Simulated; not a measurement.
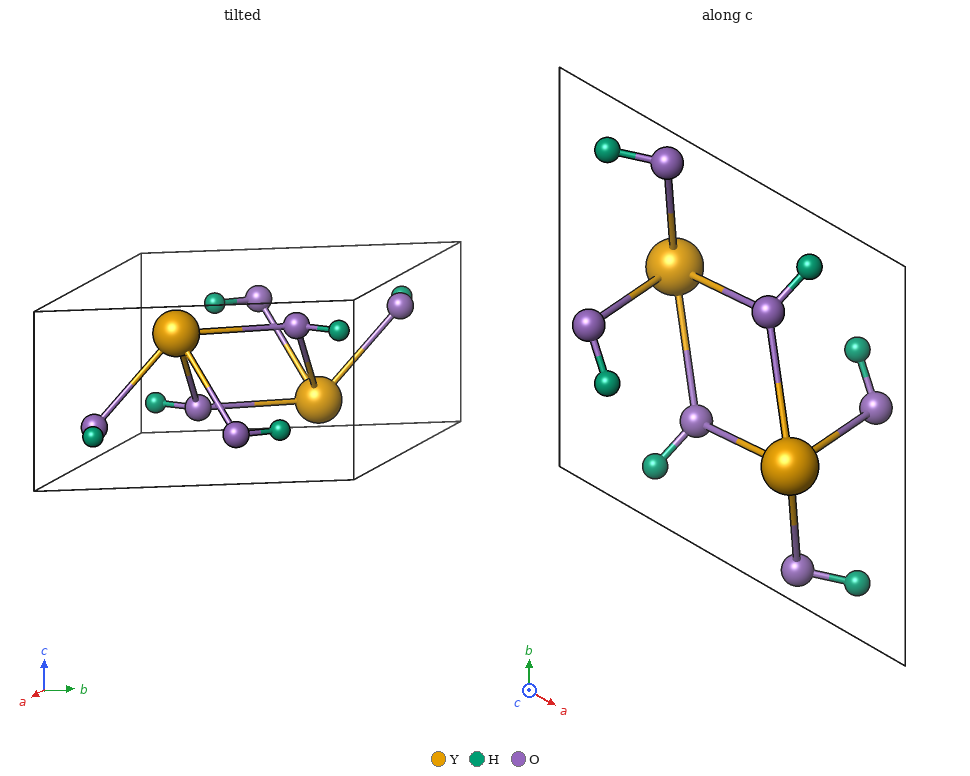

A ball-and-stick rendering, viewed slightly off an axis and along the c axis. Thin lines show the conventional unit cell, with boundary atoms drawn in all their periodic places.

YH$_{3}$O$_{3}$, space group P6_3/m (No. 176), a = 6.280 Å, b = 6.280 Å, c = 3.531 Å, α = 90.00°, β = 90.00°, γ = 120.00°. The structure was taken from a structure listed in the Materials Project. Earlier steps of the study may have refined or changed the cell and positions. The program was used for an electronic-structure calculation on it.

This one geometry was computed with an electronic-structure code (DFT, plane waves, PAW) at five levels of theory: PBE, r2SCAN, PBE with spin-orbit coupling, HSE06 and PBE0. It was relaxed beforehand with r2SCAN.

Which level gives the highest pressure at this volume, and what does that say about its equilibrium volume?

Highest: PBE (3.5 GPa) and PBE with spin-orbit coupling (3.5 GPa), which points to the largest equilibrium volume. Lowest, with the smallest volume: r2SCAN (0.0 GPa), HSE06 (-0.4 GPa) and PBE0 (-0.5 GPa). Levels within 0.5 GPa of each other can't be told apart.

How does the band gap change with the level of theory?

PBE with spin-orbit coupling: a gap of 3.85 eV, direct; PBE: a gap of 3.85 eV, direct; r2SCAN: a gap of 4.41 eV, direct; HSE06: a gap of 5.56 eV, direct; PBE0: a gap of 6.30 eV, direct.

Collect the results in a table.

| level | cutoff (eV) | k-mesh of the run's cell | gap (eV) | pressure (GPa) |
| --- | --- | --- | --- | --- |
| PBE | 420 | 6×6×8 | 3.85 | 3.5 |
| r2SCAN | 500 | 6×6×8 | 4.41 | 0.0 |
| PBE with spin-orbit coupling | 420 | 6×6×8 | 3.85 | 3.5 |
| HSE06 | 420 | 6×6×4 | 5.56 | -0.4 |
| PBE0 | 420 | 6×6×4 | 6.30 | -0.5 |

Gaps are taken on the k-mesh, the band path or extra points of each run.

Run times: 5 timed runs behind this (inputs of 14 atoms) needed 22 s to 2 min of wall time each (median 30 s), on one NVIDIA H100 GPU, with 2 threads of AMD EPYC 7R13 (Zen 3). For example: r2SCAN single point, 22 s; PBE band structure, 30 s; PBE0 single point, 1.8 min; HSE06 single point, 2 min. The times give a sense of scale, and aren't a controlled comparison. The hosts were shared with other jobs. The program was a development build.
